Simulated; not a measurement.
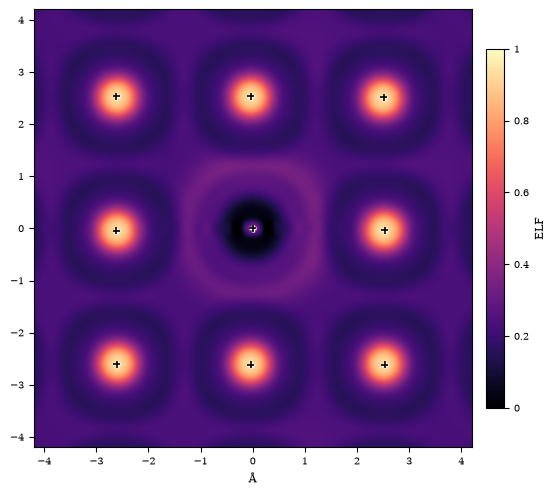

The electron localisation function on a plane through atoms (crosses mark nuclei in the plane).

Level of theory: DFT PBE, scalar-relativistic, plane waves, PAW.

Candidates:
A. GaCu₂₅ (cell with a defect), a = 7.70 Å, b = 7.70 Å, c = 7.70 Å, α = 60.00°, β = 60.00°, γ = 60.00°. Computed without spin polarisation.
B. Li₂S, a = 5.65 Å, b = 5.65 Å, c = 5.65 Å, α = 90.00°, β = 90.00°, γ = 90.00°. Space group Fm-3m; changed on purpose from its base cell (volume × 0.97).
C. Re (slab), a = 2.77 Å, b = 4.48 Å, c = 20.61 Å, α = 90.00°, β = 90.00°, γ = 90.00°. Not relaxed (largest force component 1.3 eV/Å); computed without spin polarisation.

Q: Which system is this?

A: Candidate A: GaCu₂₅ on the (101) plane of the calculation cell, which holds Ga and Cu. Cu–Cu (2.55 Å): the ELF is about 0.25 at the midpoint (no shared electron pair shows on this line). Ga–Cu (2.54 Å): the ELF is about 0.35 at the midpoint.

Wall times: PBE single point (2 runs, 3 to 6 atoms), 2.9 s to 1.8 min each on one thread of AMD EPYC (Zen 3); PBE relaxation (26 atoms), 1.7 min on 4 threads of AMD EPYC 9R45 (Zen 5). The times give a sense of scale, and aren't a controlled comparison. The hosts were shared, and the program was a development build.
